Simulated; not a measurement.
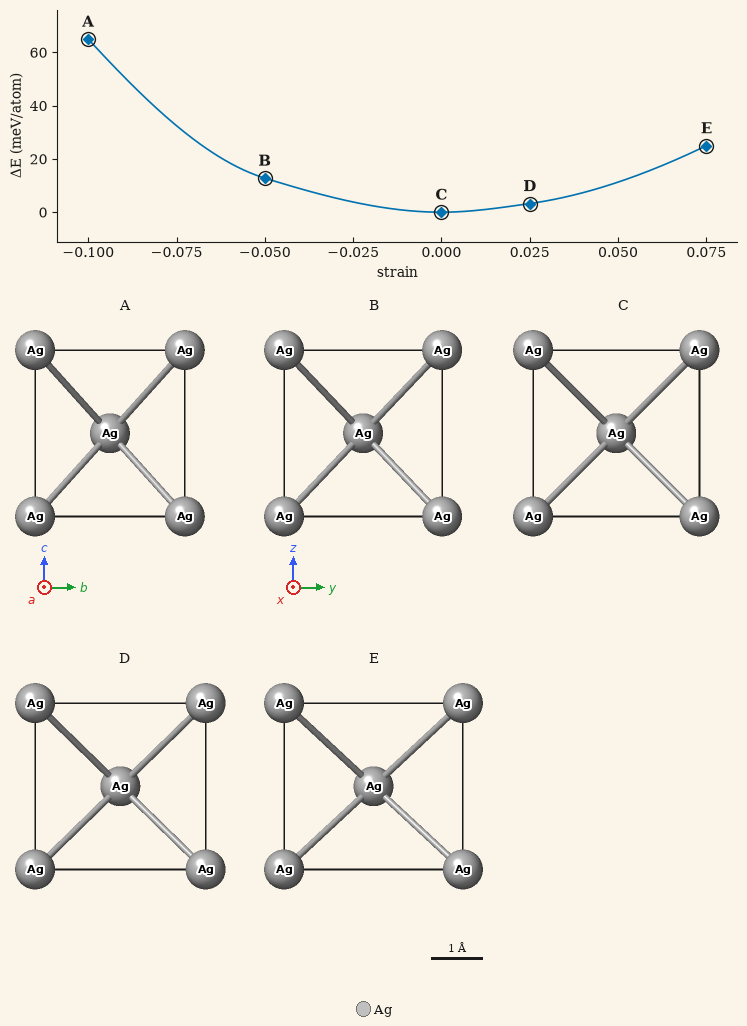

A scan of crystalline Ag (Im-3m): the cell is strained along y alone, with the atoms kept at their fractional coordinates. x, y and z are the Cartesian axes of the input. The lettered frames are marked on the plot. Style: ball-and-stick. Shown: the conventional cell (2 times the calculation's cell), along the a axis. Lengths and directions refer to the drawn axes.

All numbers below come from DFT r2SCAN, scalar-relativistic, plane waves, PAW. (plane-wave cutoff 500 eV; k-point mesh 26 × 26 × 26; occupations gaussian; smearing width 0.15 eV; no spin polarisation). Energies (free energies at the smearing named) are counted from the relaxed crystal.

Question: Describe the profile.

Answer: Of the computed points the lowest is at the strain 0.00, 0.0 meV/atom. The distortion takes the space group from Im-3m to I4/mmm. At the strain −0.10 the cell of the drawing goes b 3.269 → 2.942 Å.

The computed points:

```tsv
strain	ΔE (meV/atom)
−0.100	65.0
−0.050	12.8
0.000	0.0
0.025	3.2
0.075	25.0
```

Timing: 5 of the runs behind this (r2SCAN single point) took 29 to 75 s of wall time each (median 67 s), on one thread of Intel Xeon at 2.5 GHz (Skylake/Cascade Lake). The hosts were shared, and the program was a development build.
